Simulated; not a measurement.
# A series of single points on Ti$_{3}$AlN

System: Ti$_{3}$AlN (P4/mmm, 5 atoms in the cell).
Method: DFT PBEsol, scalar-relativistic, plane waves, PAW, no spin polarisation.

The 6 runs differ only in the geometry, by a strain of the cell at fixed fractional positions. Against run 4, the strain is εzz = η. The structure derives from a Materials Project entry.

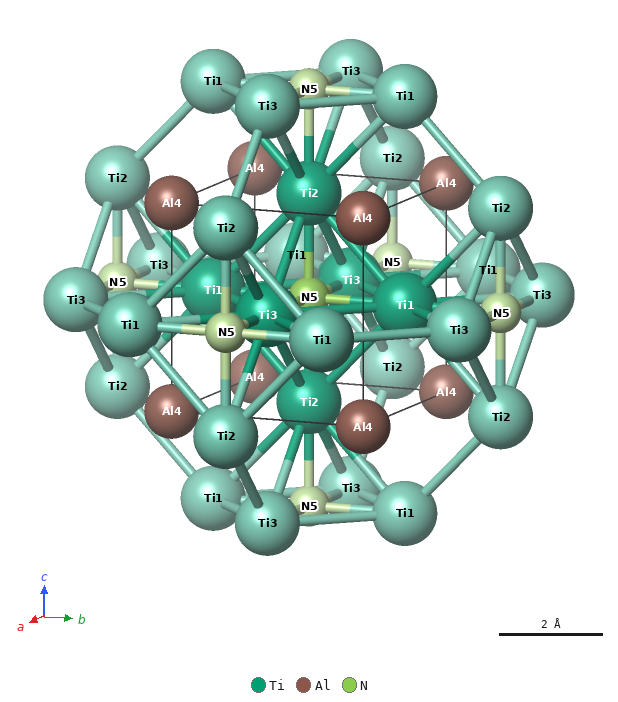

Figure 1. The structure of run 4 (ball-and-stick view of the cell of the calculation, seen slightly off an axis; neighbours outside the cell are drawn fainter; atoms are numbered from 1 in the order of the input).

**Input of run 4**
```yaml
crystal:
  lattice:
    - [4.0862844527, 0.0, 0.0]
    - [0.0, 4.0862844527, 0.0]
    - [0.0, 0.0, 4.1475787195]
  atoms:
    - { symbol: Ti, position: [0.5, 0.0, 0.5] }
    - { symbol: Ti, position: [0.5, 0.5, 0.0] }
    - { symbol: Ti, position: [0.0, 0.5, 0.5] }
    - { symbol: Al, position: [0.0, 0.0, 0.0] }
    - { symbol: "N", position: [0.5, 0.5, 0.5] }
basis:
  ecutwfc: 420
kpoints:
  mp_grid: { grid: [10, 10, 10] }
hamiltonian:
  xc: pbesol
scf:
  occupations: { method: gaussian, width: 0.1 }
output:
  forces: true
  stress: true
  eigenvalues: true
```

Command:
```bash
dft run input.yaml --threads 1 --pin off --max-ram 2560MiB --backend cpu --events-out ev --progress --plain --runs-dir out
```

Lattice vectors (Å) and fractional positions of run 4:
```
   4.086284    0.000000    0.000000
   0.000000    4.086284    0.000000
   0.000000    0.000000    4.147579
Ti  0.500000  0.000000  0.500000
Ti  0.500000  0.500000  0.000000
Ti  0.000000  0.500000  0.500000
Al  0.000000  0.000000  0.000000
N   0.500000  0.500000  0.500000
```

Run 3 differs from it as follows:
```diff
-    - [0.0, 0.0, 4.1475787195]
+    - [0.0, 0.0, 4.0862844527]
```

**Results, with one run withheld**

| run | strain parameter η (%) | free energy per atom, from the lowest run given (meV) | pressure (GPa) |
| --- | --- | --- | --- |
| 1 | −4.4335 | 7.69 | 5.77 |
| 2 | −2.9557 | 0.17 | 2.70 |
| 3 | −1.4778 | ? | ? |
| 4 | 0.0000 | 0.00 | −2.52 |
| 5 | 1.4778 | 5.64 | −4.75 |
| 6 | 2.9557 | 14.77 | −6.75 |

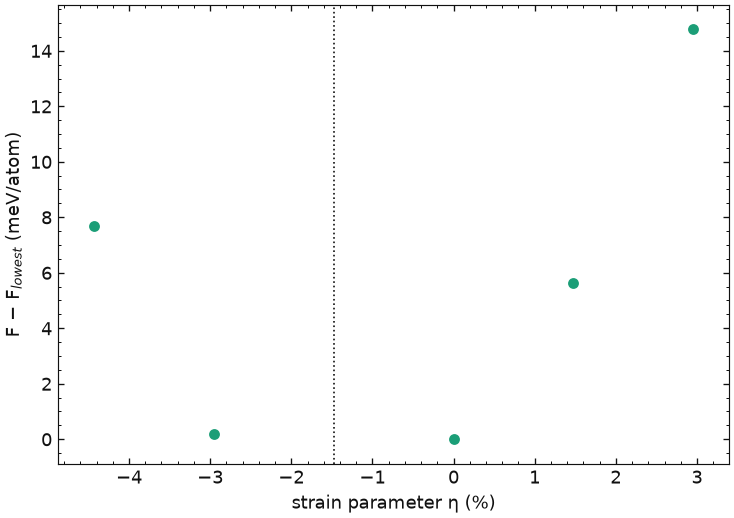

Figure 2. Free energy per atom of the runs given; the dotted line marks run 3.

What should run 3 give?

A cubic polynomial in the coordinate, fitted to the 5 runs given, misses them by at most 0.10 meV per atom. With x = η + 0.5911, it reads F = −1.4147 + 1.6839 x + 0.92656 x² − 0.033043 x³ (meV per atom). At run 3 it gives −2.16 meV per atom, and the run itself gives −2.02. The fit has its minimum at η = −1.4594 %.

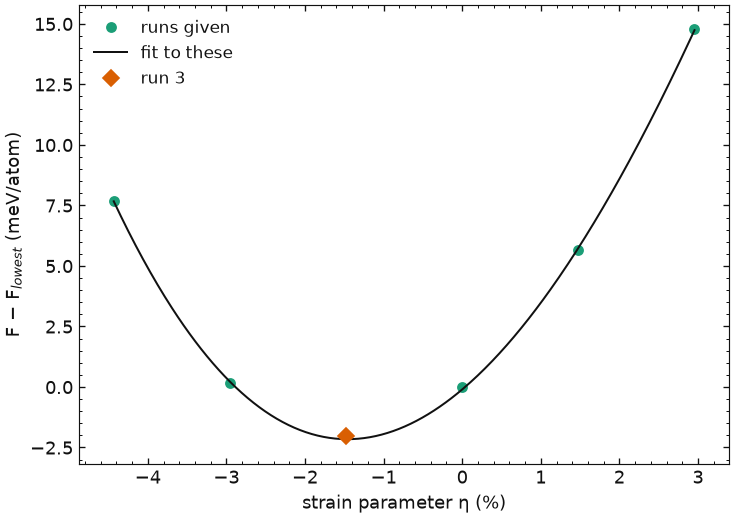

Figure 3. The fit and the withheld run.

**Output, shortened to warnings, some set-up lines, iterations and results (run 3)**
```
Basis set: ecut = 420 eV, 1357 PW (Γ), exchange–correlation on 60×60×60 points (8 copies of the dense FFT grid, shifted against one another)
Symmetry: 48 space group operations
k-points: 56 of 1000
Initial density: superposition of atomic densities (neutral atoms: chi_scale 0, normalization atom), corrected by the library's trained network
[...]
SCF iter   1: F=—  HF=-8329.948747 eV  |F-HF|=—  |Δ(HF+E_count)|=         —  Δρ=9.29e-3  dr2=4.22e-2  ethr=1.77e-3  ⟨swp⟩=4.8  Hψ=6365  notcnv=0
SCF iter   2: F=—  HF=-8329.936555 eV  |F-HF|=—  |Δ(HF+E_count)|=   1.22e-2  Δρ=3.28e-3  dr2=4.82e-3  ethr=9.59e-5  ⟨swp⟩=2.0  Hψ=2230  notcnv=0
SCF iter   3: F=—  HF=-8329.935041 eV  |F-HF|=—  |Δ(HF+E_count)|=   1.51e-3  Δρ=8.70e-4  dr2=6.95e-4  ethr=1.09e-5  ⟨swp⟩=2.6  Hψ=2662  notcnv=0
SCF iter   4: F=—  HF=-8329.934872 eV  |F-HF|=—  |Δ(HF+E_count)|=   1.69e-4  Δρ=2.74e-4  dr2=8.10e-5  ethr=1.58e-6  ⟨swp⟩=2.0  Hψ=1792  notcnv=0
SCF iter   5: F=—  HF=-8329.934750 eV  |F-HF|=—  |Δ(HF+E_count)|=   1.22e-4  Δρ=6.47e-5  dr2=3.69e-6  ethr=1.84e-7  ⟨swp⟩=2.0  Hψ=2006  notcnv=0
SCF iter   6: F=—  HF=-8329.934749 eV  |F-HF|=—  |Δ(HF+E_count)|=   9.95e-7  Δρ=1.64e-5  dr2=1.19e-7  ethr=8.39e-9  ⟨swp⟩=2.0  Hψ=1954  notcnv=0
SCF iter   7: F=-8329.934749 eV  HF=-8329.934749 eV  |F-HF|=1.27e-9  |Δ(HF+E_count)|=   1.80e-8  Δρ=2.32e-6  dr2=3.19e-9  ethr=2.27e-10  ⟨swp⟩=5.2  Hψ=5202  notcnv=0
SCF 1 converged in 7 iterations: F = -8329.934749 eV  dr2 = 3.19e-9
SCF converged after 7 iterations
Free energy (F): -8329.934749 eV
Harris-Foulkes:  -8329.934749 eV  (|F-HF|=1.27e-9)
Internal energy: -8329.915380 eV  (E = F + TS)
E sigma→0 (E₀):  -8329.925065 eV
Entropy (-TS):   -0.019369 eV (-3.874 meV/atom)
Fermi energy:    13.436502 eV
--- Per-component energies (eV) ---
  E_band       = -438.124541
  E_kinetic    = 978.657252
  E_local      = -3135.330099  (includes V_loc(G=0)·N_el)
  E_nonlocal   = 83.213424
  E_hartree    = 1322.485516
  E_xc         = -392.667222
  E_vxc        = -474.599130  (∫ρ·V_xc dr)
  E_paw        = -3645.404042  (= ΣΔE_a)
  E_vpaw       = -535.038801  (= ΣTr[D̂ρ^β])
  E_aug_tail   = 0.000431  (compensation charges beyond the density's cutoff)
  E_ewald      = -3541.336030
  E_core_change = 0.465391  (= ΣΔE_core)
  E_smearing   = -0.019369  (= −TS)
  E_closure    = -0.000000  (closes the sum)
  Σ components = -8329.934749   (vs F -8329.934749, Δ=0.00e0)
--- Forces (eV/Å), atoms counted from 1 ---
  atom   1  Ti     0.00000000    -0.00000000    -0.00000000
  atom   2  Ti     0.00000000    -0.00000000     0.00000000
  atom   3  Ti     0.00000000    -0.00000000    -0.00000000
  atom   4  Al    -0.00000000     0.00000000    -0.00000000
  atom   5  N      0.00000000    -0.00000000     0.00000000
  max |Σ_I F_I| component: 1.11e-28 eV/Å
--- Stress (GPa, compression-positive) ---
       -0.045743      -0.000000       0.000000
        0.000000      -0.045743       0.000000
        0.000000       0.000000      -0.045743
  P = ⅓ Tr σ = -0.0457 GPa (-0.457 kbar)
```

Run times: 6 timed runs behind this (PBEsol single point; inputs of 5 atoms) needed 6.5 to 16 s of wall time each (median 14 s), on one thread of Arm Neoverse V1. The hosts were shared with other jobs. The program was a development build.
